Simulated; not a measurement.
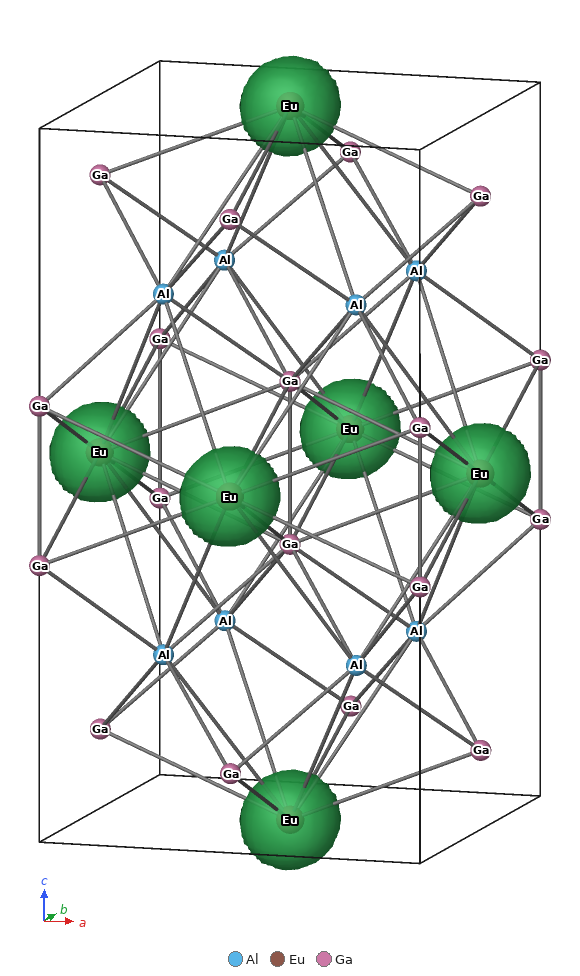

Figure. Eu₃Al₈Ga₈ (cell with a defect). Isosurface of the magnetisation density (up minus down) at +0.6 e/Å³ (green), seen slightly off an axis. Sticks mark near contacts.

No Hubbard U on the f states and no spin–orbit coupling; spin-polarised.

Method: DFT PBE, scalar-relativistic, plane waves, PAW.

Core electrons are frozen (PAW), and the valence fields are smoothed inside the atomic spheres.

```
CELL_PARAMETERS angstrom
4.29263 -4.29263 0.00000
-4.29263 -4.29263 0.00000
0.00000 0.00000 -11.03221
ATOMIC_POSITIONS crystal
Al 0.75408 0.24909 0.24653
Al 0.24705 0.24890 0.75165
Al 0.24904 0.75462 0.24637
Al 0.75229 0.75392 0.75164
Al 0.24748 0.24885 0.24654
Al 0.75308 0.24920 0.75166
Al 0.75236 0.75402 0.24655
Al 0.24798 0.75393 0.75149
Eu 0.50017 0.00101 0.49896
Eu 0.50050 0.50164 0.99895
Eu 0.00019 0.50080 0.49886
Ga 0.00035 0.50245 0.88739
Ga 0.50026 0.50050 0.38493
Ga 0.50014 0.00207 0.88717
Ga 0.00044 0.00018 0.38757
Ga 0.00089 0.50281 0.11098
Ga 0.50008 0.50087 0.61310
Ga 0.50126 0.00290 0.11074
Ga 0.99991 0.00088 0.61071
```

Describe the spin distribution.

The spin density sits on Eu: +6.8 μB (×3) in one cell of 19 atoms: parallel moments (a ferromagnetic arrangement) in this solution. The cell of the calculation (19 atoms) carries 21.0 μB of net spin moment.

Timing: the PBE relaxation behind this (19 atoms in its input) needed 3.4 min on 8 threads of Arm Neoverse V1, with a peak memory of 2.6 GiB. Command: `dft run input.yaml --threads 8 --pin off --max-ram 14336MiB --backend cpu --events-out ev --progress --plain --runs-dir out`. The host was shared, so the time is rough. The program was a development build.
